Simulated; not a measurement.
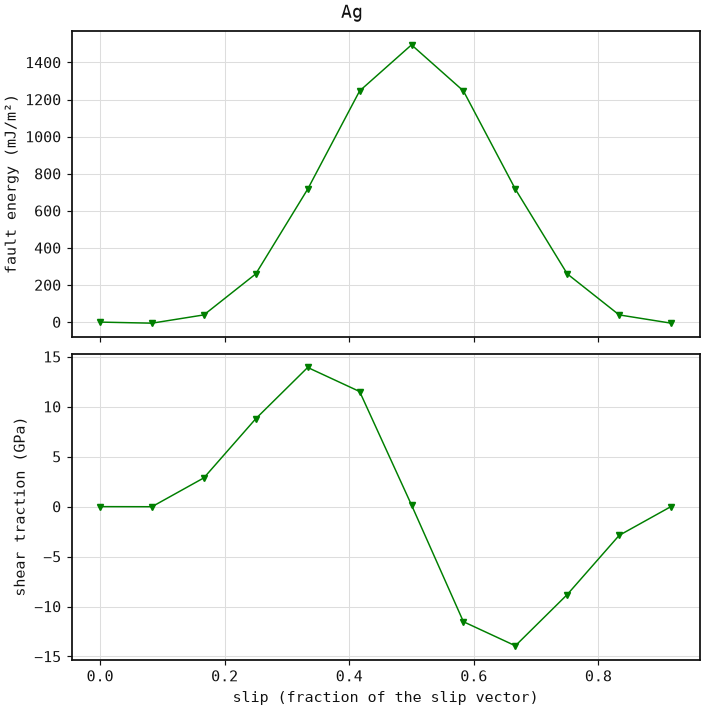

The plot gives the computed fault energy and shear traction against slip for Ag, space group Im-3m (No. 229).

Structure:
```
CELL_PARAMETERS angstrom
-1.65565 1.65565 -1.65565
-1.65565 -1.65565 1.65565
0.00000 6.62262 6.62262
ATOMIC_POSITIONS crystal
Ag 0.00000 0.00000 0.87500
Ag 0.50000 0.50000 0.12500
Ag 0.00000 0.00000 0.37500
Ag 0.50000 0.50000 0.62500
```

Calculation: rigid slide of a crystal across a plane by tilting cell vector c, one fault a cell, unrelaxed, by plane-wave density functional theory with PAW datasets, free energies less that of the undisturbed cell; scalar-relativistic. Level: r2SCAN, no spin polarisation.

- wave cutoff: 500 eV
- k mesh: 17×17×5
- occupations: Gaussian
- smearing width: 0.15 eV
- k shift: (0, 0, 0) (mesh steps)
- start: as given
- height of the cut: 0 (fraction of cell vector c)
- slip vector: (1, -1) (multiples of cell vectors a and b)

The points at slip 0.5833, 0.6667, 0.75, 0.8333 and 0.9167 follow from computed ones by symmetry.

**How high is the barrier to slip, and is there a metastable fault?**

The highest fault energy among the points, a lower bound to the barrier to rigid slip along this vector, is 1490 mJ/m² at slip 0.5; at slip 0.0833 the energy lies below that of the undisturbed crystal (−5.8 mJ/m²), which is therefore not the lowest state along this slip.

**How does the shear traction vary with slip?**

It goes from 0.00 GPa at slip 0.0000 to 0.01 GPa at 0.9167, not monotonically, with a high of 13.93 GPa at 0.3333 and a low of −13.93 GPa at 0.6667.

**What does the calculation give for the spacing at cut?**

2.34 Å.

Caveats: reference crystal is not relaxed.

Run times: 7 of the runs behind this (r2SCAN single point; inputs of 4 atoms) took 37 to 63 s of wall time each (median 58 s), on 2 threads of Intel Xeon Platinum 8375C (Ice Lake). Launch command: `dft run input.yaml --threads 2 --pin off --max-ram 5120MiB --backend cpu --events-out ev --progress --plain --runs-dir out`. The hosts were shared, and the program was a development build.
